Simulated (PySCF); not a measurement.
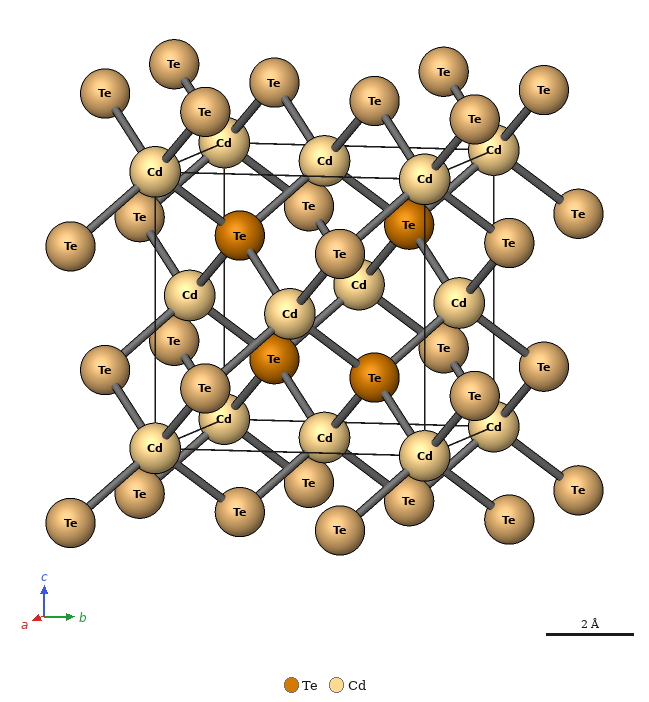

Figure 1. The structure as given in the input (ball-and-stick view of the cell 4 times as large as that of the calculation, set on its symmetry axes, seen slightly off an axis; neighbours outside the cell are drawn fainter). Near neighbours in the crystal (not all of them lie inside the picture): Te has 4 Cd at 2.78 Å; Cd has 4 Te at 2.78 Å.

# Converge calculation, with input and output: CdTe

System: CdTe (F-43m, 2 atoms in the cell).
Method: Kohn-Sham DFT of a periodic cell in Gaussian orbitals, r2SCAN, DZVP-MOLOPT-SR/GTH-PBE (PySCF 2.14.0).

The structure derives from an entry of the Crystallography Open Database. The run did not end well. It belongs to a series of runs on one base structure; here: density cutoff = 62.

**The program's output**
```
Discarded 0 diffused primitive functions, 0 contracted functions
time reversal: True
k-points in IBZ                         weights
  0:  0.000000,  0.000000,  0.000000    1/27
  1:  0.666667,  0.666667, -0.000000    6/27
  2:  0.666667,  0.666667,  0.333333    12/27
  3:  0.666667,  0.666667,  0.666667    8/27

******** <class 'pyscf.pbc.scf.smearing.SmearingKsymAdaptedKRKS'> ********
method = SmearingKsymAdaptedKRKS
initial guess = minao
damping factor = 0
level_shift factor = 0
DIIS = <class 'pyscf.scf.diis.CDIIS'>
diis_start_cycle = 1
diis_space = 8
diis_damp = 0
SCF conv_tol = 1e-07
SCF conv_tol_grad = None
SCF max_cycles = 60
direct_scf = True
direct_scf_tol = 1e-13

******** PBC SCF flags ********
N kpts (BZ) = 27
N kpts (IBZ) = 4
Exchange divergence treatment (exxdiv) = ewald
    madelung (= occupied orbital energy shift) = 0.12616768199856587
    Total energy shift due to Ewald probe charge = -1/2 * Nelec*madelung = -1.13550913799
DF object = <pyscf.pbc.df.fft.FFTDF object>
XC functionals = r2scan
small_rho_cutoff = 0
Uniform grid, mesh = [33 33 33]
Set gradient conv threshold to 0.000316228
nelec by numeric integration = 18.000000000088907
init E= -53.8144058471679
    sigma = 0.00183747  Optimized mu = 0.232671030067  entropy = 0.000222684642216
nelec by numeric integration = 18.000000000001148
    Total E(T) = -53.7591743257128  Free energy = -53.7591747348892  E0 = -53.759174530301
cycle= 1 E= -53.7591743257128  delta_E= 0.0552  |g|= 0.209  |ddm|= 5.17
    sigma = 0.00183747  Optimized mu = 0.221162402726  entropy = 9.7058352e-05
nelec by numeric integration = 18.00000000000167
    Total E(T) = -53.7609064798296  Free energy = -53.7609066581714  E0 = -53.7609065690005
cycle= 2 E= -53.7609064798296  delta_E= -0.00173  |g|= 0.189  |ddm|= 1.86
    sigma = 0.00183747  Optimized mu = 0.223711292748  entropy = 3.13043994047e-05
nelec by numeric integration = 18.000000000001872
    Total E(T) = -53.7663938615167  Free energy = -53.7663939190376  E0 = -53.7663938902771
cycle= 3 E= -53.7663938615167  delta_E= -0.00549  |g|= 0.0178  |ddm|= 0.858
    sigma = 0.00183747  Optimized mu = 0.225027183521  entropy = 4.14508361485e-05
nelec by numeric integration = 18.000000000001773
    Total E(T) = -53.7664489064255  Free energy = -53.7664489825902  E0 = -53.7664489445078
cycle= 4 E= -53.7664489064255  delta_E= -5.5e-05  |g|= 0.000368  |ddm|= 0.0704
    sigma = 0.00183747  Optimized mu = 0.225020635626  entropy = 4.08207130829e-05
nelec by numeric integration = 18.000000000001776
    Total E(T) = -53.7664489306852  Free energy = -53.766449005692  E0 = -53.7664489681886
cycle= 5 E= -53.7664489306852  delta_E= -2.43e-08  |g|= 2.91e-05  |ddm|= 0.00279
```

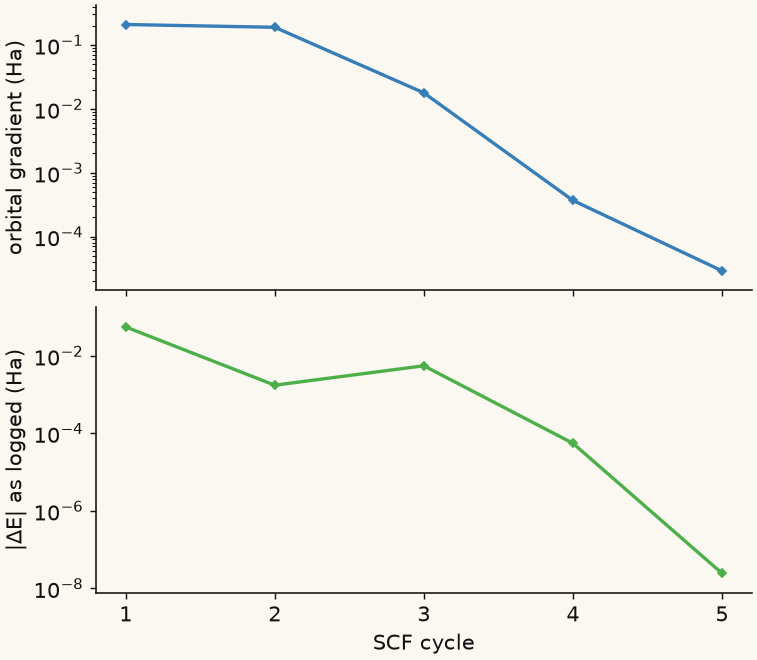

Figure 2. Convergence of the self-consistent field: orbital gradient and size of the energy change against the SCF cycle. The run ended after 5 cycles.

```
    sigma = 0.00183747  Optimized mu = 0.225021805637  entropy = 4.0841382386e-05
```

The run was set up as follows.

**The input**
```python
import json
import numpy as np
from pyscf.pbc import gto, scf, dft, df

cell = gto.Cell()
cell.basis = {'Cd': 'DZVP-MOLOPT-SR-GTH-q12', 'Te': 'DZVP-MOLOPT-SR-GTH-q6'}
cell.pseudo = {'Cd': 'GTH-PBE-q12', 'Te': 'GTH-PBE-q6'}
cell.fromfile('POSCAR', format='poscar')
cell.ke_cutoff = 62  # hartree
cell.exp_to_discard = 0.02
cell.precision = 1e-08
cell.space_group_symmetry = True
cell.symmorphic = False
cell.max_memory = 2940  # MB
cell.verbose = 4
cell.build()

res = {}
kpts = cell.make_kpts([3, 3, 3], space_group_symmetry=True, time_reversal_symmetry=True)
cell.space_group_symmetry = False  # the mesh holds the operations; no search on the supercells of the integral code
mf = dft.KRKS(cell, kpts, xc='r2scan')
mf = mf.multigrid_numint()
mf = mf.smearing(sigma=0.00183747, method='fermi')  # hartree
mf.conv_tol = 1e-07
mf.max_cycle = 60

mf.kernel()
res.update(converged=bool(mf.converged), e_tot=mf.e_tot, nelec=cell.nelectron, nao=cell.nao, mesh=list(map(int, cell.mesh)), a=cell.lattice_vectors().tolist(), coords=cell.atom_coords().tolist(),
           mo_energy=[np.real(x).tolist() for x in mf.mo_energy], mo_occ=[np.real(x).tolist() for x in mf.mo_occ])
res.update(e_free=mf.e_free, e_zero=mf.e_zero)
res.update(kpts=kpts.kpts_scaled_ibz.tolist(), weights=kpts.weights_ibz.tolist())
res['parts'] = {k: float(np.real(v)) for k, v in mf.scf_summary.items() if np.isscalar(v)}
json.dump(res, open('results.json', 'w'))
if not mf.converged:
    raise SystemExit('SCF not converged')

print('levels (eV)')
for i, kp in enumerate(res['kpts'][:40]):
    print('k %7.4f %7.4f %7.4f  ' % tuple(kp), ' '.join('%.3f' % (x * 27.211386) for x in res['mo_energy'][i][:14]))

mf = mf.to_khf()  # unfold to the whole mesh
kpts = mf.kpts
# Mulliken populations
dm, s = np.asarray(mf.make_rdm1()), np.asarray(mf.get_ovlp())
sites = cell.aoslice_by_atom()[:, 2:]
tot = np.einsum('kij,kji->i', dm, s).real / len(kpts)
res['mulliken'] = [cell.atom_charge(i) - tot[a0:a1].sum() for i, (a0, a1) in enumerate(sites)]
print('Mulliken charges', np.round(res['mulliken'], 5))
res['meta_lowdin'] = mf.mulliken_meta()[1].tolist()
res['done'] = True
json.dump(res, open('results.json', 'w'))
```

**File POSCAR**
```
CdTe
1.0
    0.0000000000      3.2050000000      3.2050000000
    3.2050000000      0.0000000000      3.2050000000
    3.2050000000      3.2050000000      0.0000000000
Te Cd
1 1
Direct
    0.7500000000      0.7500000000      0.7500000000
    0.0000000000      0.0000000000      0.0000000000
```

Launch command:
```bash
OMP_NUM_THREADS=2 python -u run.py > log
```

**What the run reported**

| quantity | value |
| --- | --- |
| outcome | stopped at the time limit |
| space group (tolerance 0.01 Å) | F-43m (216) |
| hardware | 2 threads of Arm Neoverse V2, 24 GiB of memory available, shared host |
| wall time | 13 min (CPU time 25 min) |
| peak memory | 3.1 GiB |

**What went wrong**

The run was cut off by its time limit, so the output is incomplete. Points of doubt noted for this run: density mesh low for hard elements.
